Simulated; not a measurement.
The coordinates of a crystal:

```cif
data_structure
_symmetry_space_group_name_H-M 'P 1'
_symmetry_Int_Tables_number 1
_cell_length_a 3.2414
_cell_length_b 3.2414
_cell_length_c 5.2103
_cell_angle_alpha 90.000
_cell_angle_beta 90.000
_cell_angle_gamma 120.000
_cell_volume 47.41
loop_
_atom_site_label
_atom_site_type_symbol
_atom_site_fract_x
_atom_site_fract_y
_atom_site_fract_z
_atom_site_occupancy
Mg1 Mg 0.33333 0.66667 0.25000 1
Mg2 Mg 0.66667 0.33333 0.75000 1
```

Describe what this structure looks like.

Answer. The element is magnesium. The symmetry is that of P6_3/mmc (No. 194), on a primitive hexagonal lattice. The arrangement is known as hexagonal close-packed (Mg type). The cell holds two atoms. Mg is coordinated by twelve Mg in an anticuboctahedral arrangement at 3.21 to 3.24 Å. The bonds build a three-dimensional framework.

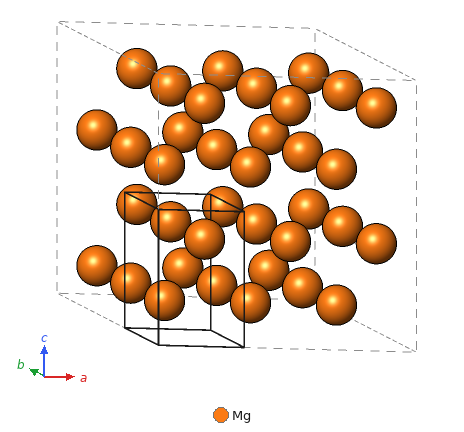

Structure drawing (spheres-only), viewed slightly off an axis. The conventional unit cell (solid box) is repeated to 3×3×2 cells. Colours: magnesium orange.

The initial geometry was a structure as deposited in the Crystallography Open Database. The cell was then strained or its atoms displaced on purpose. It went into a calculation with the program.

Timing: the run behind this (2 atoms in its input) took 3.9 s of wall time on one thread of Arm Neoverse V2, with a peak memory of 0.23 GiB. Launch command: `dft run input.yaml --threads 1 --pin off --max-ram 3072MiB --backend cpu --events-out ev --progress --plain --runs-dir out`. The host was shared with other jobs. The program was a development build.
